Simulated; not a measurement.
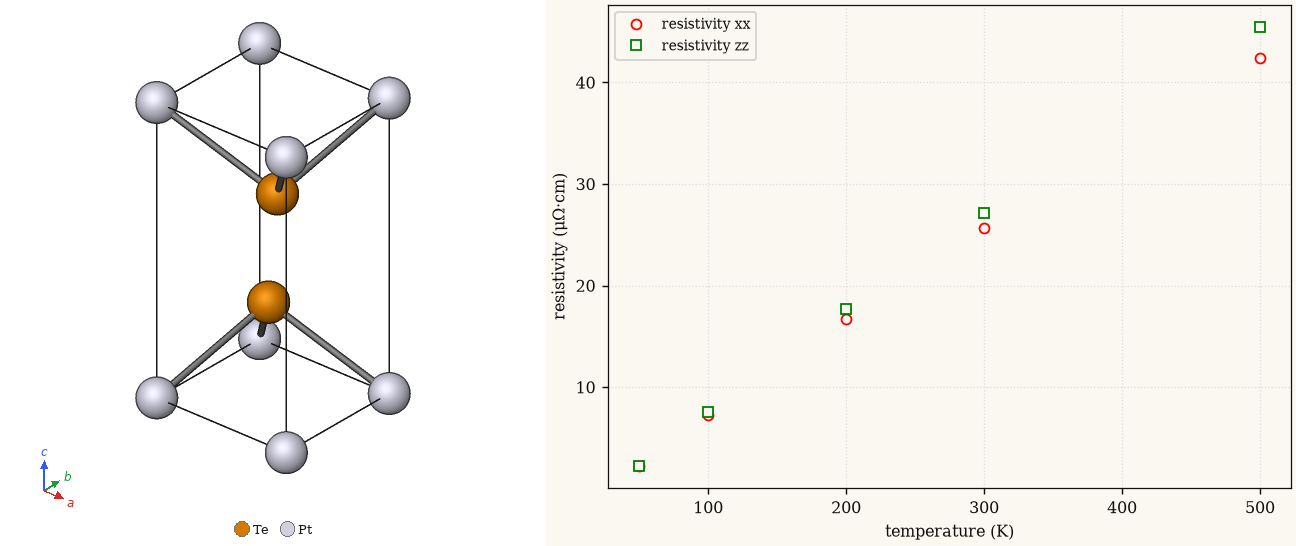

Plotted: resistivity xx and resistivity zz against temperature for Te₂Pt, space group P-3m1 (No. 164). The conventional cell is drawn beside the plot.

Structure:
```yaml
crystal:
  lattice:
    - [4.08791, 0.00000, 0.00000]
    - [-2.04395, 3.54023, 0.00000]
    - [0.00000, 0.00000, 5.40277]
  atoms:
    - { symbol: Te, position: [0.33333, 0.66667, 0.25232] }
    - { symbol: Te, position: [0.66667, 0.33333, 0.74768] }
    - { symbol: Pt, position: [0.00000, 0.00000, 0.00000] }
```

Calculation: plane-wave density functional theory, PAW datasets, Methfessel-Paxton smearing 0.2 eV: resistivity and Hall coefficient from the Boltzmann equation with scattering by harmonic phonons alone, displaced supercell. Level: PBE, no spin polarisation.

PAW set soft_2; wave cutoff 420 eV; k mesh 10×10×6; supercell (2, 2, 2); fine mesh 20×20×12.

Question: Read off the course of the resistivity xx.

Answer: It rises from 2.2 μΩ·cm at temperature 50 K to 42.4 μΩ·cm at 500 K.

Question: What does the resistivity zz do across the range?

Answer: It rises from 2.2 μΩ·cm at temperature 50 K to 45.5 μΩ·cm at 500 K.

Caveats: no spin-orbit coupling, which matters for these elements; not converged in the fine mesh; small supercell, couplings not converged in it.

The computed values:

```csv
temperature (K),resistivity xx (μΩ·cm),resistivity zz (μΩ·cm)
50,2.2,2.2
100,7.3,7.6
200,16.7,17.6
300,25.7,27.2
500,42.4,45.5
```

Cost: the PBE phonon run behind this took 3.2 min on 8 threads of Intel Xeon Platinum 8488C (Sapphire Rapids), with a peak memory of 6.9 GiB. The command was `dft run input.yaml --threads 8 --pin off --max-ram 15360MiB --backend cpu --events-out ev --progress --plain --runs-dir out`. The host was shared with other jobs. The program was a development build.
